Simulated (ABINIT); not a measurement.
# ZnS (Wurtzite-2H) (P6_3mc) in ABINIT: equation of state

How stiff is ZnS (Wurtzite-2H) in PBE, and what volume does it want? The cell is scaled to several volumes.

All numbers are computed with ABINIT 10.8.3 (patched build); they aren't measurements. Logs are shortened: lines on timing, memory, paths and dates and some standing lists are left out, and cuts for length are marked. The log counts tension as positive stress, the text compression.

### Step 1. The crystal as given

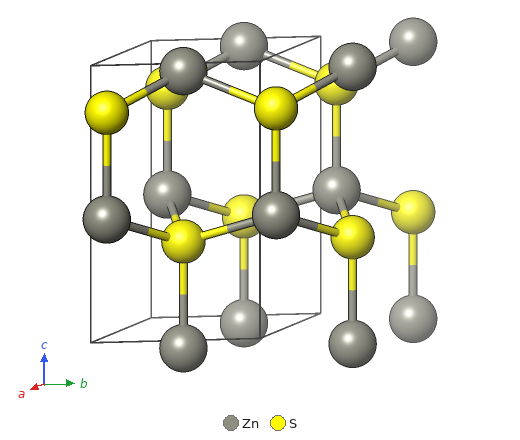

The structure, seen slightly off an axis (zinc grey, sulfur yellow).

### Step 2. Equation of state, PBE

Input file run.abi:

```
# Datasets: one volume each
ndtset 7
getwfk -1
scalecart1 3*0.9795861087
scalecart2 3*0.9864848297
scalecart3 3*0.9932883884
scalecart4 3*1.0000000000
scalecart5 3*1.0066227096
scalecart6 3*1.0131594038
scalecart7 3*1.0196128224

# Pseudopotentials
pp_dirpath "./"
pseudos "Zn.GGA_PBE-JTH.xml, S.GGA_PBE-JTH.xml"

# Structure
acell 3*1.0
rprim
     7.2017462609     0.0000000000     0.0000000000
    -3.6008731305     6.2368952135     0.0000000000
     0.0000000000     0.0000000000    11.7805526609
ntypat 2
znucl 30 16
natom 4
typat 1 1 2 2
xred
     0.6666666667     0.3333333333     0.5000000000
     0.3333333333     0.6666666667     0.0000000000
     0.6666666667     0.3333333333     0.8850000000
     0.3333333333     0.6666666667     0.3850000000

# Plane-wave basis
ecut 22.0
pawecutdg 44.0

# k points
kptopt 1
ngkpt 8 8 5
nshiftk 1
shiftk 0.0 0.0 0.0

# Exchange and correlation
ixc 11

# Bands and occupations
nband 22
occopt 3
tsmear 0.05 eV

# SCF cycle
nstep 100
tolvrs 1.0e-9

# Output
iomode 3
prtwf 1
prtden 0
prteig 0
prtebands 0
enunit 1
```

Potentials or basis: JTH PAW PBE v2.0.

Launch:

```
abinit run.abi > log 2>&1
```

run.abo:

```text
.Version 10.8.3 of ABINIT
 DATASET    1 : space group P6_3 m c (#186); Bravais hP (primitive hexag.)
================================================================================
 Values of the parameters that define the memory need for DATASET  1.
     intxc =       0    ionmov =       0      iscf =      17    lmnmax =      18
     lnmax =       6     mgfft =      50  mpssoang =       3    mqgrid =    3446
     natom =       4  nloc_mem =       2    nspden =       1   nspinor =       1
    nsppol =       1      nsym =      12    n1xccc =       1    ntypat =       2
    occopt =       3   xclevel =       2
       mpw =        2471          nfft =       45000          nkpt =          30
 PAW method is used; the additional fine FFT grid is defined by:
   mgfftf=        72    nfftf =    145800
================================================================================
================================================================================
[... 71 lines left out ...]
 DATASET    7 : space group P6_3 m c (#186); Bravais hP (primitive hexag.)
================================================================================
 Values of the parameters that define the memory need for DATASET  7.
     intxc =       0    ionmov =       0      iscf =      17    lmnmax =      18
     lnmax =       6     mgfft =      54  mpssoang =       3    mqgrid =    3587
     natom =       4  nloc_mem =       2    nspden =       1   nspinor =       1
    nsppol =       1      nsym =      12    n1xccc =       1    ntypat =       2
    occopt =       3   xclevel =       2
       mpw =        2798          nfft =       55296          nkpt =          30
 PAW method is used; the additional fine FFT grid is defined by:
   mgfftf=        72    nfftf =    145800
================================================================================
================================================================================

--------------------------------------------------------------------------------
------------- Echo of variables that govern the present computation ------------
--------------------------------------------------------------------------------
 -outvars: echo values of preprocessed input variables --------
            acell      1.0000000000E+00  1.0000000000E+00  1.0000000000E+00 Bohr
              amu      6.53900000E+01  3.20660000E+01
             ecut      2.20000000E+01 Hartree
           enunit           1
           getwfk          -1
              ixc          11
           jdtset        1    2    3    4    5    6    7
         kptrlatt        8    0    0      0    8    0      0    0    5
          kptrlen1     5.64378448E+01
          kptrlen2     5.68353075E+01
          kptrlen3     5.72272875E+01
          kptrlen4     5.76139701E+01
          kptrlen5     5.79955307E+01
          kptrlen6     5.83721356E+01
          kptrlen7     5.87439427E+01
            natom           4
            nband          22
           ndtset           7
            ngfft1         30      30      50
            ngfft2         30      30      50
            ngfft3         32      32      50
            ngfft4         32      32      50
            ngfft5         32      32      54
            ngfft6         32      32      54
            ngfft7         32      32      54
          ngfftdg          45      45      72
             nkpt          30
            nstep         100
             nsym          12
           ntypat           2
           occopt           3
        pawecutdg      4.40000000E+01 Hartree
         pawxcdev           0
           prtden           0
        prtebands           0
           prteig           0
            rprim1     7.0547305956E+00  0.0000000000E+00  0.0000000000E+00
                      -3.5273652978E+00  6.1095759126E+00  0.0000000000E+00
                       0.0000000000E+00  0.0000000000E+00  1.1540065739E+01
            rprim2     7.1044134337E+00  0.0000000000E+00  0.0000000000E+00
                      -3.5522067169E+00  6.1526025125E+00  0.0000000000E+00
                       0.0000000000E+00  0.0000000000E+00  1.1621336485E+01
            rprim3     7.1534109372E+00  0.0000000000E+00  0.0000000000E+00
                      -3.5767054686E+00  6.1950355952E+00  0.0000000000E+00
                       0.0000000000E+00  0.0000000000E+00  1.1701486167E+01
            rprim4     7.2017462609E+00  0.0000000000E+00  0.0000000000E+00
                      -3.6008731305E+00  6.2368952135E+00  0.0000000000E+00
                       0.0000000000E+00  0.0000000000E+00  1.1780552661E+01
            rprim5     7.2494413350E+00  0.0000000000E+00  0.0000000000E+00
                      -3.6247206675E+00  6.2782003593E+00  0.0000000000E+00
                       0.0000000000E+00  0.0000000000E+00  1.1858571840E+01
            rprim6     7.2965169480E+00  0.0000000000E+00  0.0000000000E+00
                      -3.6482584741E+00  6.3189690361E+00  0.0000000000E+00
                       0.0000000000E+00  0.0000000000E+00  1.1935577710E+01
            rprim7     7.3429928313E+00  0.0000000000E+00  0.0000000000E+00
                      -3.6714964157E+00  6.3592183316E+00  0.0000000000E+00
                       0.0000000000E+00  0.0000000000E+00  1.2011602548E+01
          spgroup         186
           tolvrs      1.00000000E-09
           tsmear      1.83746611E-03 Hartree
            typat      1  1  2  2
           useylm           1
           xangst1     1.8666013288E+00  1.0776827797E+00  3.0533698987E+00
                      -1.7279108528E-11  2.1553655593E+00  0.0000000000E+00
                       1.8666013288E+00  1.0776827797E+00  5.4044647208E+00
                      -1.7279108528E-11  2.1553655593E+00  2.3510948220E+00
           xangst2     1.8797468417E+00  1.0852723451E+00  3.0748732121E+00
                      -1.7401254462E-11  2.1705446901E+00  0.0000000000E+00
                       1.8797468417E+00  1.0852723451E+00  5.4425255854E+00
                      -1.7401254462E-11  2.1705446901E+00  2.3676523733E+00
           xangst3     1.8927110228E+00  1.0927572185E+00  3.0960799045E+00
                      -1.7520842307E-11  2.1855144370E+00  0.0000000000E+00
                       1.8927110228E+00  1.0927572185E+00  5.4800614310E+00
                      -1.7520842307E-11  2.1855144370E+00  2.3839815265E+00
           xangst4     1.9054999987E+00  1.1001409372E+00  3.1169999979E+00
                      -1.7639312329E-11  2.2002818744E+00  0.0000000000E+00
                       1.9054999987E+00  1.1001409372E+00  5.5170899962E+00
                      -1.7639312329E-11  2.2002818744E+00  2.4000899984E+00
           xangst5     1.9181195718E+00  1.1074268511E+00  3.1376429837E+00
[... 24 lines left out ...]
                      -3.3333469350E-11  4.1579301423E+00  0.0000000000E+00
                       3.6008731304E+00  2.0789650712E+00  1.0425789105E+01
                      -3.3333469350E-11  4.1579301423E+00  4.5355127744E+00
            xcart5     3.6247206675E+00  2.0927334531E+00  5.9292859201E+00
                      -3.3553081661E-11  4.1854669062E+00  0.0000000000E+00
                       3.6247206675E+00  2.0927334531E+00  1.0494836078E+01
                      -3.3553081661E-11  4.1854669062E+00  4.5655501584E+00
            xcart6     3.6482584740E+00  2.1063230120E+00  5.9677888552E+00
                      -3.3772309346E-11  4.2126460240E+00  0.0000000000E+00
                       3.6482584740E+00  2.1063230120E+00  1.0562986274E+01
                      -3.3772309346E-11  4.2126460240E+00  4.5951974185E+00
            xcart7     3.6714964156E+00  2.1197394439E+00  6.0058012740E+00
                      -3.3988171018E-11  4.2394788878E+00  0.0000000000E+00
                       3.6714964156E+00  2.1197394439E+00  1.0630268255E+01
                      -3.3988171018E-11  4.2394788878E+00  4.6244669810E+00
             xred      6.6666666667E-01  3.3333333333E-01  5.0000000000E-01
                       3.3333333333E-01  6.6666666667E-01  0.0000000000E+00
                       6.6666666667E-01  3.3333333333E-01  8.8500000000E-01
                       3.3333333333E-01  6.6666666667E-01  3.8500000000E-01
            znucl       30.00000   16.00000

================================================================================

 chkinp: Checking input parameters for consistency, jdtset=   1.

 chkinp: Checking input parameters for consistency, jdtset=   2.
[... 52 lines left out ...]
- pspini: atom type   2  psp file is ./S.GGA_PBE-JTH.xml
 Pseudopotential format is: paw10
 basis_size (lnmax)=  4 (lmn_size=  8), orbitals=   0   0   1   1
 Spheres core radius: rc_sph= 1.90380259
 Shapefunction is SIN type: shapef(r)=[sin(pi*r/rshp)/(pi*r/rshp)]**2
 Radius for shape functions =  1.40128485
 Compensation charge density is not taken into account in XC energy/potential

   8.26599314E+02                                ecore*ucvol(ha*bohr**3)
--------------------------------------------------------------------------------

================================================================================

--- !BeginCycle
iteration_state: {dtset: 1, }
solver: {iscf: 17, nstep: 100, nline: 4, wfoptalg: 10, }
tolerances: {tolvrs: 1.00E-09, }
...
[... 1597 lines left out ...]
-Cartesian components of stress tensor (GPa)         [Pressure= -1.9447E+00 GPa]
- sigma(1 1)=  1.53454928E+00  sigma(3 2)=  0.00000000E+00
- sigma(2 2)=  1.53454928E+00  sigma(3 1)=  0.00000000E+00
- sigma(3 3)=  2.76495872E+00  sigma(2 1)=  6.32022525E-10

== END DATASET(S) ==============================================================
================================================================================

 -outvars: echo values of variables after computation  --------
            acell      1.0000000000E+00  1.0000000000E+00  1.0000000000E+00 Bohr
           etotal1    -1.4938400512E+02
           etotal2    -1.4938644928E+02
           etotal3    -1.4938819061E+02
           etotal4    -1.4938929687E+02
           etotal5    -1.4938983471E+02
           etotal6    -1.4938986245E+02
           etotal7    -1.4938943236E+02
            fcart1     5.7251907497E-29 -1.0467227998E-27  7.6652738658E-03
                       5.7251907497E-29  1.0687590693E-27  7.6652738658E-03
                       1.3358778416E-28 -3.3054404204E-29 -7.6652738658E-03
                      -2.4809159915E-28  1.1018134733E-29 -7.6652738658E-03
            fcart2    -5.6851531409E-29 -1.4223407017E-28  7.0816132380E-03
                       2.4635663611E-28  1.0831671498E-27  7.0816132380E-03
                       1.8950510470E-29 -8.8622766801E-28 -7.0816132380E-03
                      -2.0845561517E-28 -5.4705411607E-29 -7.0816132380E-03
            fcart3     3.3877275081E-28 -1.0866141048E-28  6.5816332642E-03
                      -2.6348991729E-28  2.3905510307E-28  6.5816332642E-03
[... 66 lines left out ...]
                      -1.7639312329E-11  2.2002818744E+00  0.0000000000E+00
                       1.9054999987E+00  1.1001409372E+00  5.5170899962E+00
                      -1.7639312329E-11  2.2002818744E+00  2.4000899984E+00
           xangst5     1.9181195718E+00  1.1074268511E+00  3.1376429837E+00
                      -1.7755526159E-11  2.2148537022E+00  0.0000000000E+00
                       1.9181195718E+00  1.1074268511E+00  5.5536280811E+00
                      -1.7755526159E-11  2.2148537022E+00  2.4159850974E+00
           xangst6     1.9305752426E+00  1.1146181360E+00  3.1580178595E+00
                      -1.7871536453E-11  2.2292362720E+00  0.0000000000E+00
                       1.9305752426E+00  1.1146181360E+00  5.5896916113E+00
                      -1.7871536453E-11  2.2292362720E+00  2.4316737518E+00
           xangst7     1.9428722317E+00  1.1217178060E+00  3.1781331653E+00
                      -1.7985765531E-11  2.2434356120E+00  0.0000000000E+00
                       1.9428722317E+00  1.1217178060E+00  5.6252957025E+00
                      -1.7985765531E-11  2.2434356120E+00  2.4471625373E+00
             xred      6.6666666667E-01  3.3333333333E-01  5.0000000000E-01
                       3.3333333333E-01  6.6666666667E-01  0.0000000000E+00
                       6.6666666667E-01  3.3333333333E-01  8.8500000000E-01
                       3.3333333333E-01  6.6666666667E-01  3.8500000000E-01
 Calculation completed.
```

Wall time 17 min (1 thread of Arm Neoverse V1, shared host); peak memory 0.2 GiB.

What came out:

```
Equilibrium volume                        : 20.21 Å³/atom
Bulk modulus at fixed shape and positions : 69 GPa
Pressure derivative of the bulk modulus   : 4.5
```

Energy against volume, from the lowest point:
| volume (Å³/atom) | energy (meV/atom) |
| --- | --- |
| 18.427 | 39.85 |
| 18.819 | 23.22 |
| 19.211 | 11.37 |
| 19.603 | 3.85 |
| 19.995 | 0.19 |
| 20.387 | 0.00 |
| 20.779 | 2.93 |

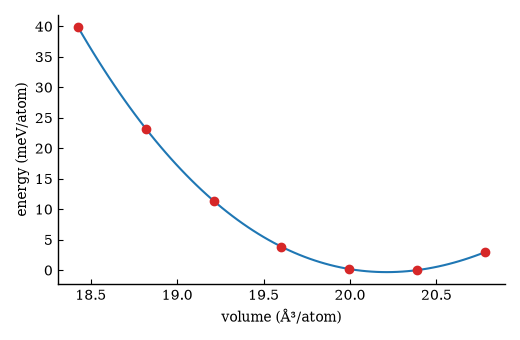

E(V) and its fit.

Caveat: pressures at fixed basis lie under the slope of the energies; the cell was scaled at fixed shape and fractional positions, which overstates the stiffness of a crystal with free parameters, most of all of layers and chains.
